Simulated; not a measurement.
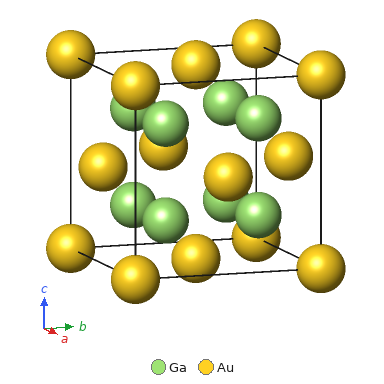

A spheres-only rendering, viewed slightly off an axis. The conventional unit cell is outlined; an atom on or near a face, edge or corner is repeated at each equivalent position.

The cell is given by a = 6.063 Å, b = 6.063 Å, c = 6.063 Å, α = 90.00°, β = 90.00°, γ = 90.00°.

What ratio of elements does the structure have?

Ga₂Au. The cell holds 8 Ga, 4 Au, counting shared atoms by their share.

State the lattice type.

Face-centred cubic.

What is the Hermann-Mauguin symbol of the space group?

Fm-3m (No. 225), with Ga on 8c and Au on 4a.

What structure family is shown?

Fluorite (CaF₂ type).

Origin of the cell: a structure as deposited in the Crystallography Open Database. Earlier steps of the study may have refined or changed the cell and positions. A calculation with the program used it as input.

At this level of theory the run's own cell isn't at rest (compressed, at 6 GPa), so its distances can differ from those at equilibrium, the more so the softer the solid.

Time and hardware: the run behind this (3 atoms in its input) needed 33 s of wall time on one thread (processor not recorded). The program was a development build.
